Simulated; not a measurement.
## Al$_{4}$Ga$_{5}$P$_{9}$: geometry relaxation (part 1 of 3)

- system: Al$_{4}$Ga$_{5}$P$_{9}$ (slab, 18 atoms in the cell)
- method: DFT PBEsol, scalar-relativistic, plane waves, PAW, no spin polarisation

The structure derives from a Materials Project entry. It belongs to a series of runs on one base structure; here: (1 0 2) slab, atoms relaxed.

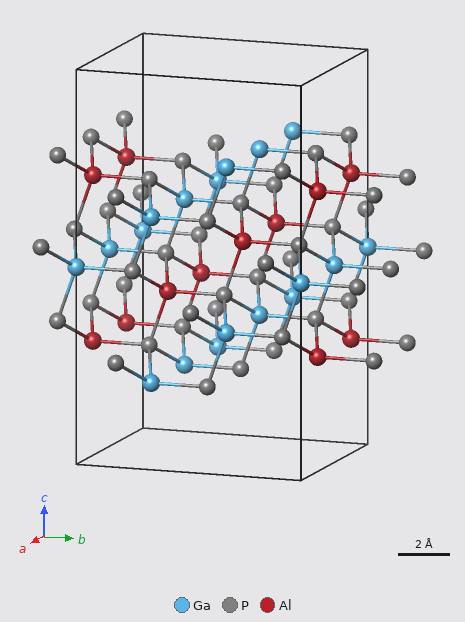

Figure 1. The structure as given in the input (ball-and-stick view of the 2 × 1 repeat of the cell, with the vacuum cut short, seen slightly off an axis; bonded neighbours outside the cell are drawn too). An atom can appear more than once, as a periodic image.

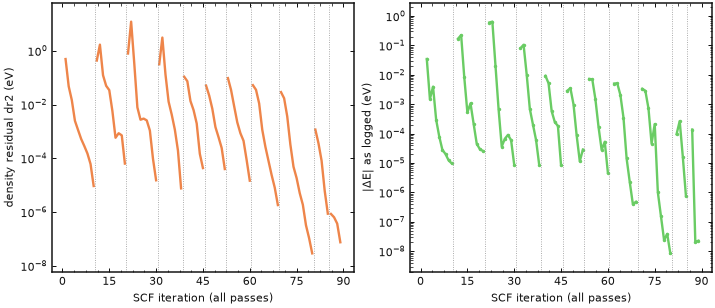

Figure 2. Convergence of the self-consistent field: density residual dr2 and size of the energy change against the SCF iteration. The dotted lines part the SCF passes of the relaxation: geometry steps, rejected trials and re-solves on a re-selected basis. The 11 passes take 4 to 11 iterations each, 89 in all.

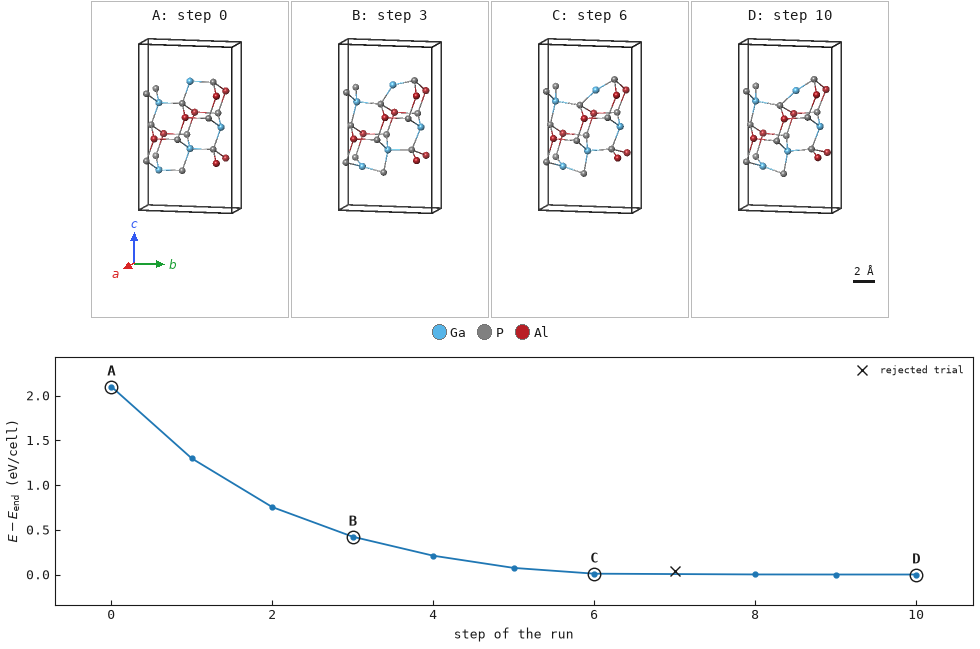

Figure 3. Frames of the relaxation (ball-and-stick view of the cell of the calculation, with the vacuum cut short (origin shifted), seen slightly off an axis) above the curves, on which the letters mark them (the first geometry is step 0 here and step 1 in the log).

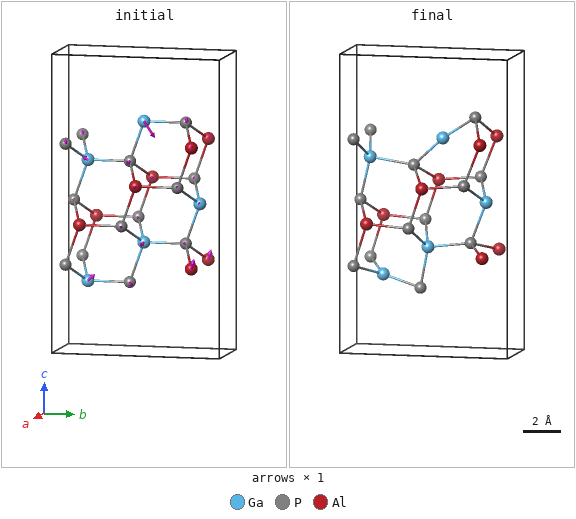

Figure 4. Before (left) and after (right) the relaxation, at one scale (ball-and-stick view of the cell of the calculation, with the vacuum cut short (origin shifted), seen slightly off an axis). The pink arrows give the displacements, at true length. The largest move is that of Ga17, 1.09 Å. Largest moves by element: Ga 1.09 Å, Al 0.60 Å, P 0.34 Å. The lattice vectors keep their values. Distances before and after: Ga17–P18 2.361 → 2.180 Å, Ga1–P2 2.361 → 2.206 Å, Ga13–P14 2.361 → 2.483 Å, P14–Ga17 2.361 → 2.243 Å. Among the angles that change: P14–Ga17–P18 109.6° → 169.9°, Ga1–P2–Ga5 109.6° → 82.4°, Al16–P18–Ga17 109.4° → 88.5°. Over 10 geometry steps the energy falls by 2.100 eV per cell of the calculation. The largest force component goes from 1.3 to 0.015 eV/Å. The line search rejected the trial step at point 7 (counted from 0) and went back. (Atoms are counted from 1 in the order of the input.)

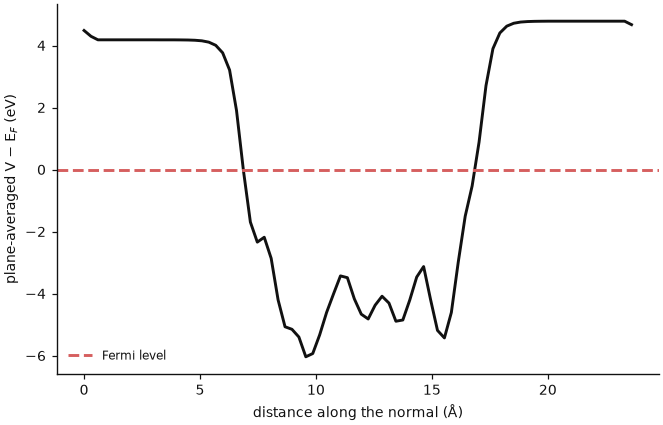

Figure 5. Plane average of the electrostatic potential energy of an electron across the cell, from the Fermi level. The vacuum level lies 4.78 eV above the Fermi level on the upper side and 4.18 eV on the lower.

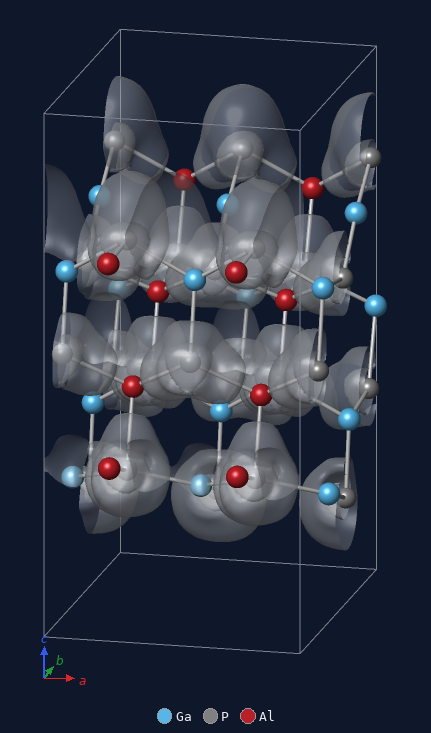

Figure 6. Isosurface of the ELF at 0.7 (grey), seen slightly off an axis. Only the valence region is drawn (cores and ρ < 0.01 e/Å³ removed). Sticks mark near contacts. Profiles from the grid: Ga–P (2.18 Å): the ELF is about 0.70 at the midpoint. Al–P (2.30 Å): the ELF peaks at about 0.95 between the atoms (localised, shared-pair bonding). The fields are those of the smooth PAW valence density.

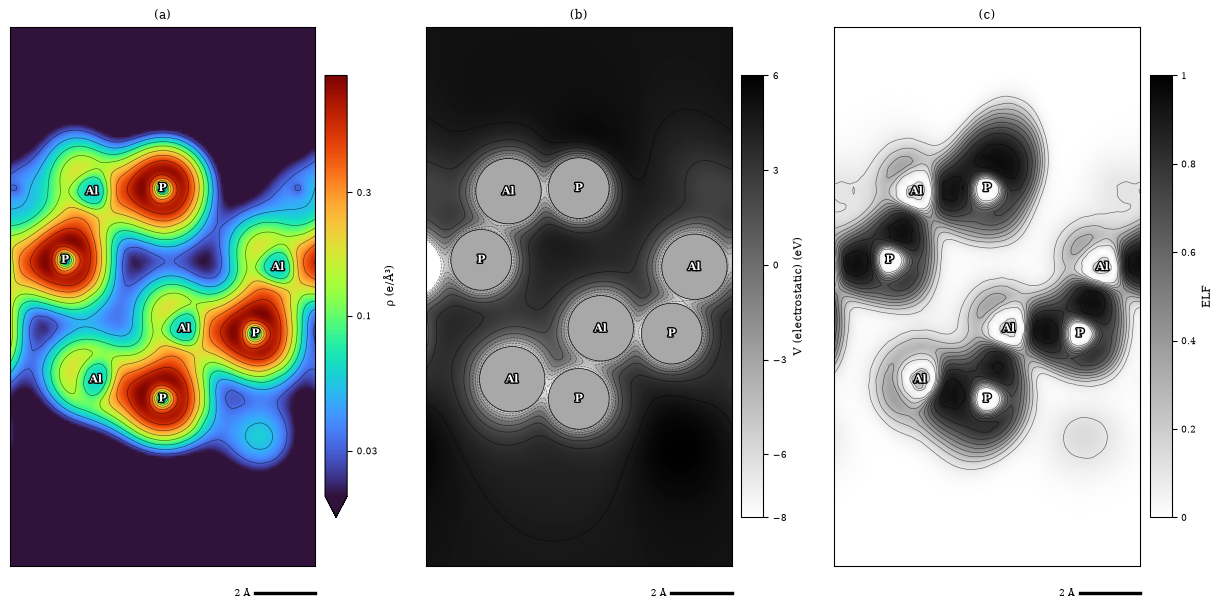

Figure 7. (a) valence electron density; (b) electrostatic potential (local pseudopotential plus Hartree) felt by an electron; (c) electron localisation function on the (100) plane of the calculation cell, a cut from vacuum to vacuum. Grey discs, where drawn, cover atomic cores. Atoms in the plane: P and Al. Al–P (2.31 Å): the density is about 0.56 e/Å³ at the midpoint; the ELF peaks at about 0.95 between the atoms (a shared electron pair). Al–P (2.34 Å): the density is about 0.53 e/Å³ at the midpoint; the ELF peaks at about 0.95 between the atoms (a covalent bond). The density dies away to nearly zero in the vacuum.

These pictures come from the run below.

### Input file
```yaml
crystal:
  lattice:
    - [3.8590823659, 0.0, 0.0]
    - [0.0, 9.4497706319, 0.0]
    - [0.0, 0.0, 23.9079172783]
  atoms:
    - { symbol: Ga, position: [0.0, 0.3335458619, 0.3137036118] }
    - { symbol: P, position: [0.0, 0.5834387815, 0.3137635247] }
    - { symbol: P, position: [0.5, 0.2504258734, 0.3602103068] }
    - { symbol: Al, position: [0.5, 0.0003187929, 0.3602702197] }
    - { symbol: Ga, position: [0.0, 0.6670917239, 0.4068368277] }
    - { symbol: P, position: [0.0, 0.9169846434, 0.4068967406] }
    - { symbol: P, position: [0.5, 0.5839717353, 0.4533435227] }
    - { symbol: Al, position: [0.5, 0.3338646549, 0.4534034356] }
    - { symbol: Ga, position: [0.0, 0.0006375858, 0.4999700436] }
    - { symbol: P, position: [0.0, 0.2505305054, 0.5000299564] }
    - { symbol: P, position: [0.5, 0.9175175973, 0.5464767386] }
    - { symbol: Al, position: [0.5, 0.6674105168, 0.5465366515] }
    - { symbol: Ga, position: [0.0, 0.3341834478, 0.5931032594] }
    - { symbol: P, position: [0.0, 0.5840763673, 0.5931631723] }
    - { symbol: P, position: [0.5, 0.2510634592, 0.6396099545] }
    - { symbol: Al, position: [0.5, 0.0009563787, 0.6396698674] }
    - { symbol: Ga, position: [0.0, 0.6677293097, 0.6862364753] }
    - { symbol: P, position: [0.0, 0.9176222292, 0.6862963882] }
basis:
  ecutwfc: 420
kpoints:
  mp_grid: { grid: [7, 3, 1] }
hamiltonian:
  xc: pbesol
scf:
  occupations: { method: gaussian, width: 0.05 }
output:
  forces: true
  eigenvalues: true
  write_density: true
  write_potential: true
  elf: true
  volumetric_format: npy
relax:
  adjacent_minimum: "off"
  f_tol: 0.02
  max_steps: 60
efield:
  axis: 3
  dipole_correction: true
  ramp_width: 0.04
```

Command:
```bash
dft run input.yaml --threads 2 --pin off --max-ram 5120MiB --backend cpu --events-out ev --progress --plain --runs-dir out
```

### What the program printed
```
Engine: dft, x86_64-unknown-linux-gnu
Pseudopotentials: kind: paw
Pseudopotential: Ga, paw, valence charge 13, recommended cutoff 420 eV (normal), Ga.paw
Pseudopotential: P, paw, valence charge 5, recommended cutoff 420 eV (normal), P.paw
Pseudopotential: Al, paw, valence charge 3, recommended cutoff 420 eV (normal), Al.paw
Functional definition: PBEsol
  exchange = pbesol_x
  correlation = pbesol_c
Crystal: 18 atoms, lattice volume = 871.861 Å³
Basis set: ecut = 420 eV, 17009 PW (Γ), exchange–correlation on 54×128×320 points (8 copies of the dense FFT grid, shifted against one another)
Bands: 79, of which v1, the nominal top of the filled ones, is band 61 counted from 1 (60 counted from 0)
Symmetry: 2 space group operations
Space group: Pm (ITA 6), of the structure as read, at distance tolerance 9.6e-5 Å
k-points: 8 of 21 (time reversal used)
Non-local potential: Ga, projectors of the file, l = 0: 2, l = 1: 2, l = 2: 3, l = 3: 1
Non-local potential: P, projectors of the file, l = 0: 2, l = 1: 2, l = 2: 2
Non-local potential: Al, projectors of the file, l = 0: 2, l = 1: 2, l = 2: 1
PAW form: soft (Blöchl's): semilocal exchange-correlation on the pseudo side does not see the compensation charge
PAW frozen core: Ga, regenerated for the run's functional, and the local potential with it (the file was generated under x = pbe(κ = 0.804, μ = 0.2195149727645171), c = pbe(β = 0.06672455060314922))
PAW frozen core: P, regenerated for the run's functional, and the local potential with it (the file was generated under x = pbe(κ = 0.804, μ = 0.2195149727645171), c = pbe(β = 0.06672455060314922))
PAW frozen core: Al, regenerated for the run's functional, and the local potential with it (the file was generated under x = pbe(κ = 0.804, μ = 0.2195149727645171), c = pbe(β = 0.06672455060314922))
PAW one-centre angular grid: Ga, 590 points (default); XC on 64 Gauss nodes
PAW one-centre angular grid: P, 110 points (default); XC on 64 Gauss nodes
PAW one-centre angular grid: Al, 110 points (default); XC on 64 Gauss nodes
Initial density: superposition of atomic densities (neutral atoms: chi_scale 0, normalization atom), corrected by the library's trained network
Initial wavefunctions: pseudopotential atomic-orbital guess
Functional: x = pbesol(κ = 0.804, μ = 0.12345679012345678), c = pbesol(β = 0.046)
SCF iter   1: F=—  HF=-27474.939779 eV  |F-HF|=—  |Δ(HF+E_count)|=         —  Δρ=2.73e-3  dr2=4.92e-1  ethr=1.77e-3  p=-0.168 e·Å  D=-3.49e-2 V/Å  ΔV_dip=0.83 eV  dr2_dipole=2.45e-1  V_vac-E_F(+/−)=5.24/4.41 eV  ⟨swp⟩=9.1  Hψ=3318  notcnv=0  defer=51
efield: sawtooth ramp at fractional position 0.9800 (placed from the atoms, in the widest stretch of the axis that holds none; the zero of the levels goes with the place), width 0.0400; the density the first Hamiltonian is built on has a dipole p = -0.168 e·Å; the dipole correction subtracts the counter field D = -3.49e-2 V/Å, which shifts the + side's vacuum level by +0.83 eV against the − side's; the planar-averaged density in the ramp window peaks in size at 2.7e-5 e/Å³
preconditioner: auto → LDOS  [metal: Δε(μ)=0.037 eV  Ē_g=11.765 eV  σ=0.050 eV  W_gap=0.40  n_scr=112 (ndim 8)  ℏωp=13.9 eV  f_vac=0.505  D(μ)=13.72/eV (n_scr^D=54)  β→1.0]
SCF iter   2: F=—  HF=-27474.905079 eV  |F-HF|=—  |Δ(HF+E_count)|=   3.47e-2  Δρ=1.21e-3  dr2=4.76e-2  ethr=4.03e-4  p=-0.220 e·Å  D=-4.56e-2 V/Å  ΔV_dip=1.09 eV  dr2_dipole=1.60e-2  V_vac-E_F(+/−)=5.37/4.28 eV  ⟨swp⟩=2.8  Hψ=949  notcnv=0  defer=96
SCF iter   3: F=—  HF=-27474.903566 eV  |F-HF|=—  |Δ(HF+E_count)|=   1.51e-3  Δρ=8.56e-4  dr2=1.46e-2  ethr=3.90e-5  p=-0.225 e·Å  D=-4.66e-2 V/Å  ΔV_dip=1.12 eV  dr2_dipole=1.19e-3  V_vac-E_F(+/−)=5.38/4.26 eV  ⟨swp⟩=2.0  Hψ=1032  notcnv=0  defer=96
SCF iter   4: F=—  HF=-27474.899594 eV  |F-HF|=—  |Δ(HF+E_count)|=   3.97e-3  Δρ=2.90e-4  dr2=2.48e-3  ethr=1.20e-5  p=-0.228 e·Å  D=-4.73e-2 V/Å  ΔV_dip=1.13 eV  dr2_dipole=2.42e-4  V_vac-E_F(+/−)=5.39/4.26 eV  ⟨swp⟩=2.0  Hψ=986  notcnv=0  defer=96
SCF iter   5: F=—  HF=-27474.899297 eV  |F-HF|=—  |Δ(HF+E_count)|=   2.97e-4  Δρ=1.56e-4  dr2=1.13e-3  ethr=2.03e-6  p=-0.229 e·Å  D=-4.75e-2 V/Å  ΔV_dip=1.14 eV  dr2_dipole=1.79e-5  V_vac-E_F(+/−)=5.39/4.25 eV  ⟨swp⟩=2.0  Hψ=1076  notcnv=0  defer=96
SCF iter   6: F=—  HF=-27474.899218 eV  |F-HF|=—  |Δ(HF+E_count)|=   7.88e-5  Δρ=1.10e-4  dr2=5.23e-4  ethr=9.25e-7  p=-0.230 e·Å  D=-4.77e-2 V/Å  ΔV_dip=1.14 eV  dr2_dipole=7.98e-9  V_vac-E_F(+/−)=5.39/4.25 eV  ⟨swp⟩=2.1  Hψ=1007  notcnv=0  defer=96
SCF iter   7: F=—  HF=-27474.899190 eV  |F-HF|=—  |Δ(HF+E_count)|=   2.81e-5  Δρ=7.86e-5  dr2=2.87e-4  ethr=4.28e-7  p=-0.231 e·Å  D=-4.79e-2 V/Å  ΔV_dip=1.14 eV  dr2_dipole=3.35e-5  V_vac-E_F(+/−)=5.39/4.24 eV  ⟨swp⟩=2.1  Hψ=929  notcnv=0  defer=96
SCF iter   8: F=—  HF=-27474.899170 eV  |F-HF|=—  |Δ(HF+E_count)|=   2.02e-5  Δρ=6.07e-5  dr2=1.51e-4  ethr=2.35e-7  p=-0.231 e·Å  D=-4.79e-2 V/Å  ΔV_dip=1.15 eV  dr2_dipole=1.01e-5  V_vac-E_F(+/−)=5.38/4.24 eV  ⟨swp⟩=1.1  Hψ=537  notcnv=0  defer=96
SCF iter   9: F=—  HF=-27474.899158 eV  |F-HF|=—  |Δ(HF+E_count)|=   1.23e-5  Δρ=4.20e-5  dr2=6.12e-5  ethr=1.24e-7  p=-0.231 e·Å  D=-4.79e-2 V/Å  ΔV_dip=1.15 eV  dr2_dipole=6.99e-6  V_vac-E_F(+/−)=5.38/4.24 eV  ⟨swp⟩=1.8  Hψ=542  notcnv=0  defer=96
SCF iter  10: F=-27474.899140 eV  HF=-27474.899148 eV  |F-HF|=7.75e-6  |Δ(HF+E_count)|=   9.69e-6  Δρ=2.11e-5  dr2=9.32e-6  ethr=8.20e-9  p=-0.230 e·Å  D=-4.78e-2 V/Å  ΔV_dip=1.14 eV  dr2_dipole=1.58e-6  V_vac-E_F(+/−)=5.38/4.24 eV  ⟨swp⟩=24.6  Hψ=7747  notcnv=0
SCF 1 converged in 10 iterations: F = -27474.899140 eV  dr2 = 9.32e-6
  greatest PAW one-centre occupation: 0.995 electrons in one spin orbital (limit 2), on the Ga atom at site 16 (counted from 0), in its partial waves of l = 2
relax step   1: F+E_penalty+E_count = -27474.89914016 eV  Δ(F+E_penalty+E_count) = +0.000e0 eV  max|allowed force component| = 1.337e0 eV/Å  Δτ_max = 0.0000 Å  (10 SCF iters, dr2 threshold 1.00e-5 eV, accepted)
Initial density: handed on by an earlier stage of this run
Initial wavefunctions: those handed on with the density
iter 1 solved again at ethr=3.56e-4 eV; its pass at ethr=3.10e-3 eV (dr2=4.34e-1 eV) is discarded
```

Cost: the PBEsol relaxation behind this (18 atoms in its input) took 8.8 min on 2 threads of AMD EPYC 7R43 (Zen 3), with a peak memory of 1.4 GiB. The host was shared, so the time is rough. The program was a development build.
